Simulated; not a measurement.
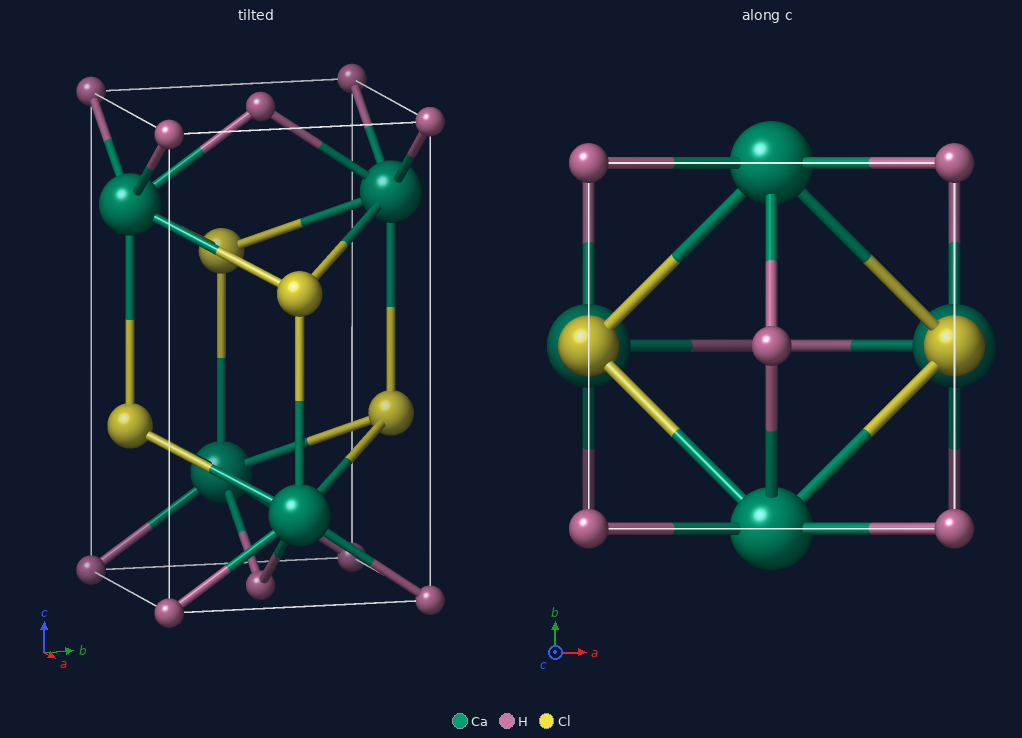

The crystal in a ball-and-stick representation, seen slightly off an axis and along the c axis. Atoms at the boundary of the conventional unit cell (the box) are drawn once for each face, edge or corner they touch.

**Find the formula by counting the atoms in the cell.**

CaHCl. The cell holds 2 Ca, 2 H, 2 Cl, counting shared atoms by their share.

**Which of the Bravais lattices applies?**

Primitive tetragonal.

**Which of the 230 space groups is it?**

P4/nmm (No. 129), with Ca on 2c, H on 2a and Cl on 2c.

**What is the name of this structure type?**

PbFCl type.

**How far does the bonding extend?**

The bonds build a three-dimensional framework.

Starting structure: a structure as deposited in the Crystallography Open Database. The atoms were relaxed in a fixed cell with DFT PBE+D3(BJ), scalar-relativistic, plane waves, PAW.

Time and hardware: the PBE+D3(BJ) relaxation behind this (6 atoms in its input) took 13 s on one thread of Intel Xeon Platinum 8488C (Sapphire Rapids). The host was shared with other jobs. The program was a development build.
